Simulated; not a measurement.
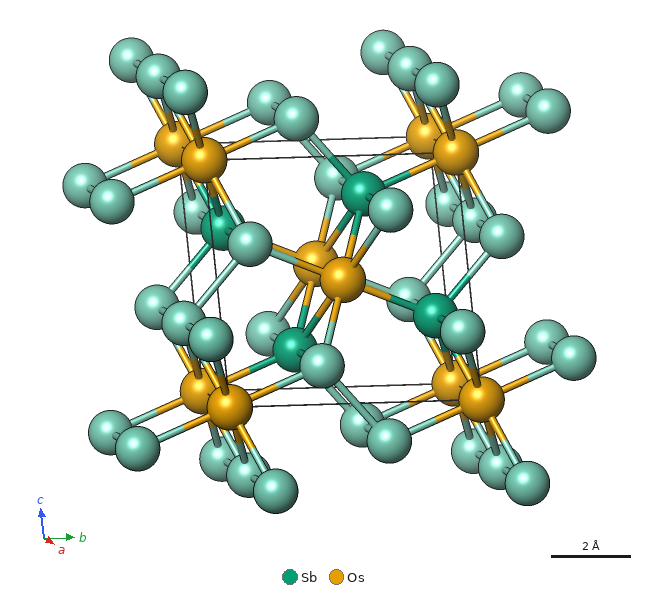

Structure drawing (ball-and-stick), viewed slightly off an axis. The parallelepiped is the conventional unit cell. Every bond is drawn to its end, so some atoms lie outside the box, in fainter colours.

Size of the cell: a = 3.104 Å, b = 6.601 Å, c = 6.675 Å, α = 90.00°, β = 116.38°, γ = 90.00°.

The bonds drawn are Os–Sb up to 3.30 Å, Sb–Sb up to 3.22 Å (cut-off distances).

**Read off the composition.**

Sb$_{2}$Os. The cell holds 4 Sb, 2 Os, counting shared atoms by their share.

**What does the coordination shell of Sb look like?**

Three Sb and three Os (about 2.6 to 3.1 Å to Sb, 2.6 to 2.7 Å to Os). Some metal-metal contacts may not be counted.

**What is the topology of the bonding, in broad terms?**

The bonds build a three-dimensional framework.

Origin of the cell: a measured structure from the Crystallography Open Database. The cell was then strained or its atoms displaced on purpose. A calculation with the program used it as input.

At this level of theory the cell isn't at rest (compressed, at 11 GPa and force components up to 1.6 eV/Å), so its distances can differ from those at equilibrium, the more so the softer the solid.

Timing: the PBE single point behind this (6 atoms in its input) took 43 s on one thread (processor not recorded). The program was a development build.
